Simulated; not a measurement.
## Electronic structure of Ga15IrO24 (cell with a defect) in real space

Input

```
crystal:
  lattice:
    - [4.824707655, -1.5417565249, 5.7191861549]
    - [6.2274305649, 4.6252695746, 0.0114918237]
    - [-1.4027229099, 6.1670260995, 5.7076943312]
  atoms:
    - { symbol: Ir, position: [0.7035987381, 0.4616025197, 0.0884828229], spin: 2.0 }
    - { symbol: Ga, position: [0.9647967343, 0.215030133, 0.8299265838] }
    - { symbol: Ga, position: [0.4647967343, 0.715030133, 0.3299265838] }
    - { symbol: Ga, position: [0.2147967343, 0.965030133, 0.5799265838] }
    - { symbol: Ga, position: [0.0352032657, 0.784969867, 0.1700734162] }
    - { symbol: Ga, position: [0.2852032657, 0.534969867, 0.9200734162] }
    - { symbol: Ga, position: [0.7852032657, 0.034969867, 0.4200734162] }
    - { symbol: Ga, position: [0.5352032657, 0.284969867, 0.6700734162] }
    - { symbol: Ga, position: [0.900974493, 0.4160269665, 0.4132233984] }
    - { symbol: Ga, position: [0.150974493, 0.1660269665, 0.1632233984] }
    - { symbol: Ga, position: [0.650974493, 0.6660269665, 0.6632233984] }
    - { symbol: Ga, position: [0.400974493, 0.9160269665, 0.9132233984] }
    - { symbol: Ga, position: [0.849025507, 0.8339730335, 0.8367766016] }
    - { symbol: Ga, position: [0.099025507, 0.5839730335, 0.5867766016] }
    - { symbol: Ga, position: [0.599025507, 0.0839730335, 0.0867766016] }
    - { symbol: Ga, position: [0.349025507, 0.3339730335, 0.3367766016] }
    - { symbol: O, position: [0.4272193129, 0.8997574415, 0.6819867471] }
    - { symbol: O, position: [0.6772193129, 0.6497574415, 0.4319867471] }
    - { symbol: O, position: [0.1772193129, 0.1497574415, 0.9319867471] }
    - { symbol: O, position: [0.9332004639, 0.3923049465, 0.1911862917] }
    - { symbol: O, position: [0.3227806871, 0.3502425585, 0.5680132529] }
    - { symbol: O, position: [0.5727806871, 0.1002425585, 0.3180132529] }
    - { symbol: O, position: [0.0727806871, 0.6002425585, 0.8180132529] }
    - { symbol: O, position: [0.8227806871, 0.8502425585, 0.0680132529] }
    - { symbol: O, position: [0.6653315714, 0.6897566595, 0.9115885574] }
    - { symbol: O, position: [0.9124557016, 0.4349469246, 0.651903732] }
    - { symbol: O, position: [0.4124557016, 0.9349469246, 0.151903732] }
    - { symbol: O, position: [0.1624557016, 0.1849469246, 0.401903732] }
    - { symbol: O, position: [0.0875442984, 0.5650530754, 0.348096268] }
    - { symbol: O, position: [0.3375442984, 0.3150530754, 0.098096268] }
    - { symbol: O, position: [0.8375442984, 0.8150530754, 0.598096268] }
    - { symbol: O, position: [0.5875442984, 0.0650530754, 0.848096268] }
    - { symbol: O, position: [0.7503553589, 0.2416837808, 0.5063260041] }
    - { symbol: O, position: [0.0003553589, 0.9916837808, 0.2563260041] }
    - { symbol: O, position: [0.5003553589, 0.4916837808, 0.7563260041] }
    - { symbol: O, position: [0.2503553589, 0.7416837808, 0.0063260041] }
    - { symbol: O, position: [0.9996446411, 0.0083162192, 0.7436739959] }
    - { symbol: O, position: [0.2496446411, 0.7583162192, 0.4936739959] }
    - { symbol: O, position: [0.7468739211, 0.2638851395, 1.0012182888] }
    - { symbol: O, position: [0.5172107501, 0.5063551464, 0.2433979092] }
  host:
    lattice:
      - [6.2274305649, -1.5417565249, 0.0114918237]
      - [6.2274305649, 1.5417565249, 0.0114918237]
      - [-1.4027229099, 0.0, 5.7076943312]
    atoms:
      - { symbol: Ga, position: [0.0899134337, 0.0899134337, 0.7947233182] }
      - { symbol: Ga, position: [0.9100865663, 0.9100865663, 0.2052766818] }
      - { symbol: Ga, position: [0.6585007298, 0.6585007298, 0.3141978914] }
      - { symbol: Ga, position: [0.3414992702, 0.3414992702, 0.6858021086] }
      - { symbol: O, position: [0.1634883772, 0.1634883772, 0.1092060601] }
      - { symbol: O, position: [0.8365116228, 0.8365116228, 0.8907939399] }
      - { symbol: O, position: [0.1737013131, 0.1737013131, 0.5643594336] }
      - { symbol: O, position: [0.8262986869, 0.8262986869, 0.4356405664] }
      - { symbol: O, position: [0.4960195698, 0.4960195698, 0.256681363] }
      - { symbol: O, position: [0.5039804302, 0.5039804302, 0.743318637] }
basis:
  ecutwfc: 420
  xc_grid: 2
kpoints:
  mp_grid: { grid: [2, 2, 2], shift: [0.5, 0.5, 0.5] }
hamiltonian:
  xc: pbe
scf:
  occupations: { method: gaussian, width: 0.01 }
output:
  forces: true
  stress: false
  eigenvalues: true
  populations: true
  charged_corrections:
    defect_position: [0.71479673, 0.46503013, 0.07992658]
    epsilon:
      - [11.4997, 0.0, -0.5629]
      - [0.0, 11.6472, 0.0]
      - [-0.5629, 0.0, 13.7962]
  write_density: true
  write_potential: true
  elf: true
  volumetric_format: npy
magnetization:
  spin_polarized: true
relax:
  adjacent_minimum: "off"
  f_tol: 0.025
  max_steps: 60
```

Run with:

```sh
dft run input.yaml --threads 8 --pin off --max-ram 22528MiB --backend cpu --events-out ev --progress --plain --runs-dir out
```

The fields are those of the relaxed geometry.

Spin-polarised.

Method: DFT PBE, scalar-relativistic, plane waves, PAW.

The density is the valence pseudo-density of a PAW calculation; it isn't the true density close to the nuclei.

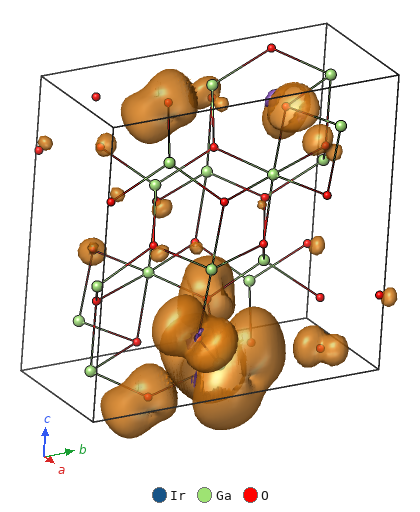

Figure 1. Isosurfaces of the spin density (up minus down) at +0.008 (orange) and −0.008 e/Å³ (purple), seen slightly off an axis. Sticks mark near contacts.

> Where is the spin, and how is it ordered?

The spin density sits on Ir: +0.8 μB in one cell of 40 atoms, with smaller moments on O (up to +0.12 μB): with much of the spin spread outside that site. The cell of the calculation (40 atoms) carries 2.0 μB of net spin moment.

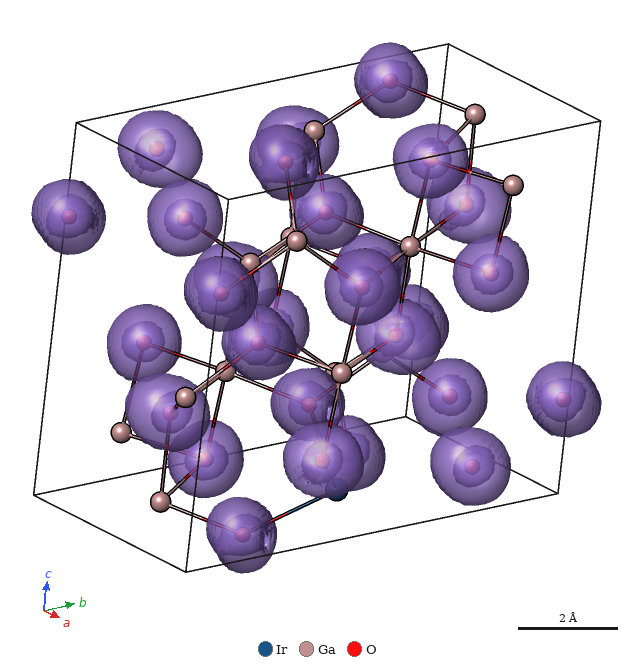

Figure 2. Isosurface of the electron localisation function at 0.75 (purple), seen slightly off an axis. Core shells and regions of very low density are left out. Sticks mark near contacts.

> Where are the electrons localised?

The ELF exceeds this value in 24 regions wrapped around O (the valence shell of each), counted in one cell of 40 atoms. Any copies at cell faces, edges or corners count once. Along the contacts the grid gives the following. Ga–O (1.83 Å): the ELF peaks at about 0.80 in the valence shell of O, 0.6 Å from its nucleus, and is about 0.40 at the midpoint. Ir–O (1.89 Å): the ELF peaks at about 0.80 in the valence shell of O, 0.6 Å from its nucleus, and is about 0.20 at the midpoint (no shared electron pair shows on this line).

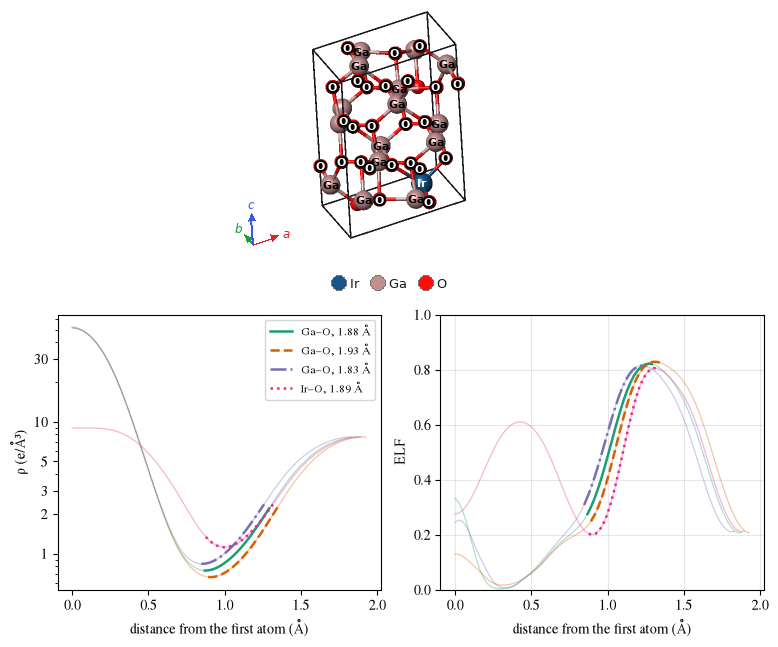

Figure 3. Valence electron density and electron localisation function along straight lines between neighbouring atoms. Thin, pale parts lie inside the atomic spheres. The structure is drawn too.

> Compare the contacts.

Ga–O (1.88 Å): the density is about 0.77 e/Å³ at the midpoint; the ELF peaks at about 0.80 in the valence shell of O, 0.6 Å from its nucleus, and is about 0.35 at the midpoint.
Ga–O (1.93 Å): ρ is about 0.68 e/Å³ halfway; the ELF peaks at about 0.85 in the valence shell of O, 0.6 Å from its nucleus, and is about 0.35 at the midpoint.
Ga–O (1.83 Å): ρ is about 0.87 e/Å³ halfway; the ELF peaks at about 0.80 in the valence shell of O, 0.6 Å from its nucleus, and is about 0.40 at the midpoint.
Ir–O (1.89 Å): the density is about 1.1 e/Å³ at the midpoint; the ELF peaks at about 0.80 in the valence shell of O, 0.6 Å from its nucleus, and is about 0.20 at the midpoint; no shared electron pair shows on this line.

> Does the calculation make it a metal, or give it a gap?

It is gapped, with a Kohn–Sham gap of 0.68 eV on the k-point mesh (the band edges may lie off the mesh, which would make the gap smaller).

A run of the PBE relaxation behind this (40 atoms in its input) took 4.8 min of wall time on 8 threads of Arm Neoverse V1, with a peak memory of 3.7 GiB. The machine was shared, so the time is rough. The program was a development build.
